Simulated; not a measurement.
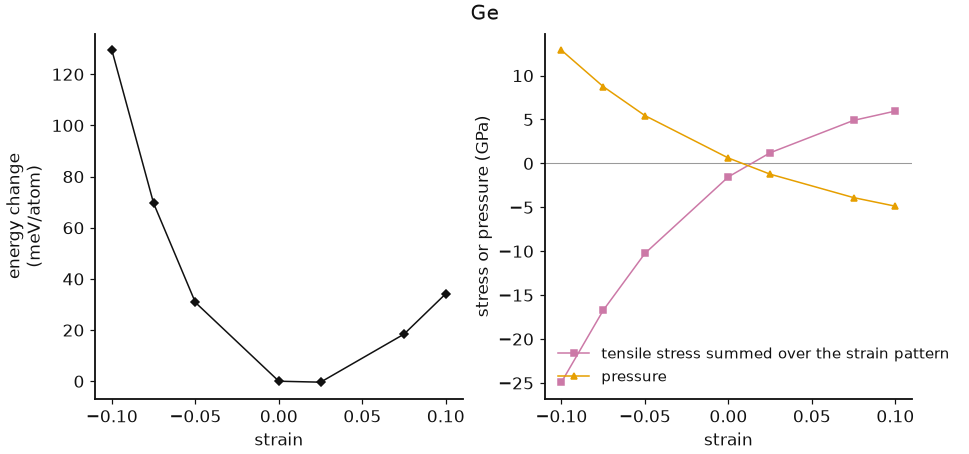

**Figure.** Energy change, tensile stress summed over the strain pattern and pressure against strain for Ge, space group I4_1/amd (No. 141).

The energy falls towards positive values, so the start isn't a stationary minimum along this path. The energy change is 129 meV/atom at strain −0.100 and 34 meV/atom at 0.100; the lowest computed point is at strain 0.025 (0 meV/atom). The tensile stress summed over the strain pattern rises from −24.9 GPa at strain −0.100 to 6.0 GPa at 0.100, and changes sign near 0.014. The pressure falls from 12.9 GPa at strain −0.100 to −4.9 GPa at 0.100, and changes sign near 0.008. The slope of stress against strain at the start, which at zero pressure is the clamped-ion constant C33, is 130 GPa.

How it was computed, with an electronic-structure code: homogeneous strain of a crystal along one Voigt pattern with engineering shear, fractional coordinates fixed, by plane-wave density functional theory with PAW datasets, free energies less that of the undisturbed cell, pressure positive in compression; scalar-relativistic. Level: r2SCAN, no spin polarisation.

```csv
setting,value
wave cutoff,500 eV
k mesh,20×20×20
occupations,Gaussian
smearing width,0.15 eV
k shift,"(0, 0, 0) (mesh steps)"
start,as given
strain pattern,"(0, 0, 1, 0, 0, 0) (xx yy zz yz xz xy with engineering shear)"
```

Structure:
```xyz
2
Lattice="-2.5745 2.5745 1.3974 2.5745 -2.5745 1.3974 2.5745 2.5745 -1.3974" Properties=species:S:1:pos:R:3 pbc="T T T"
Ge    2.5745    0.0000    0.6987
Ge    0.0000    0.0000    1.3974
```

Limits of the calculation: reference crystal is not relaxed.

Cost: 6 of the runs behind this (r2SCAN single point; inputs of 2 atoms) took 19 to 24 s of wall time each (median 21 s), on one thread of Intel Xeon 6975P-C (Granite Rapids). Launch command: `dft run input.yaml --threads 1 --pin off --max-ram 2560MiB --backend cpu --events-out ev --progress --plain --runs-dir out`. The hosts were shared, and the program was a development build.
